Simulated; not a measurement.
ScB2 (space group P6/mmm, No. 191). Coordinates: the end point of a relaxation with DFT PBEsol, scalar-relativistic, plane waves, PAW.

```cif
data_structure
_symmetry_space_group_name_H-M 'P 1'
_symmetry_Int_Tables_number 1
_cell_length_a 3.1262
_cell_length_b 3.1262
_cell_length_c 3.4836
_cell_angle_alpha 90.000
_cell_angle_beta 90.000
_cell_angle_gamma 120.000
_cell_volume 29.49
loop_
_atom_site_label
_atom_site_type_symbol
_atom_site_fract_x
_atom_site_fract_y
_atom_site_fract_z
_atom_site_occupancy
Sc1 Sc 0.00000 0.00000 0.00000 1
B1 B 0.33333 0.66667 0.50000 1
B2 B 0.66667 0.33333 0.50000 1
```

Bonds are taken as B–B below 2 Å; Sc is left out of the net, as the electropositive filling of the structure; no other contact counts. Atoms with one bond or none are removed and atoms with two bonds are replaced by edges, until no such atom is left.

Derive the underlying net.

The result is a uninodal 3-connected, two-periodic (layers) net: B is a 3-connected node. It is the hcb net, known from graphene. The layers lie parallel to (001).

| node | links | point symbol | coordination sequence |
| --- | --- | --- | --- |
| B | 3 | 6³ | 3 6 9 12 15 18 21 24 |

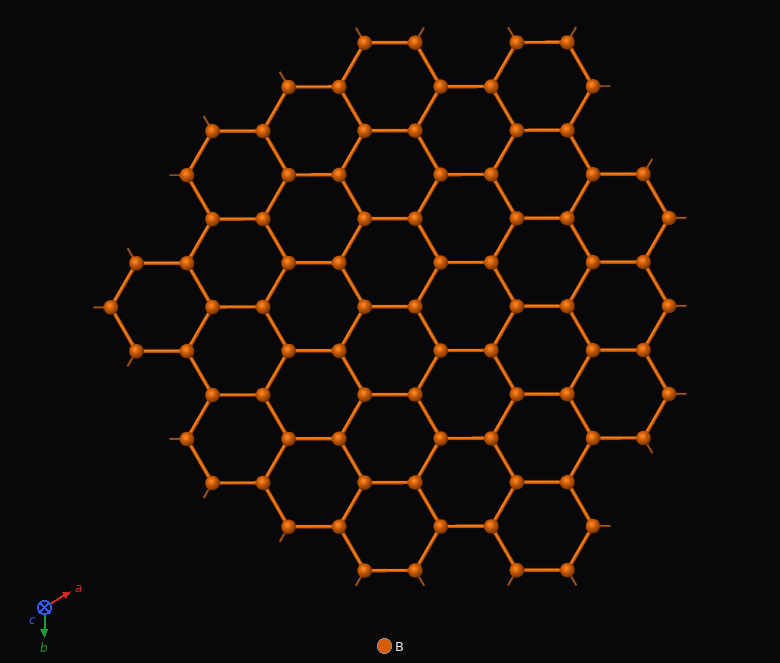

Nodes are coloured by element. One layer is drawn. Edges to nodes outside the piece are drawn as stubs.

Timing: a run of the PBEsol cell relaxation behind this (3 atoms in its input) took 96 s on one thread of AMD EPYC 7571, with a peak memory of 0.47 GiB. Command: `dft run input.yaml --threads 1 --pin off --max-ram 2560MiB --backend cpu --events-out ev --progress --plain --runs-dir out`. The host was shared, and the program was a development build.
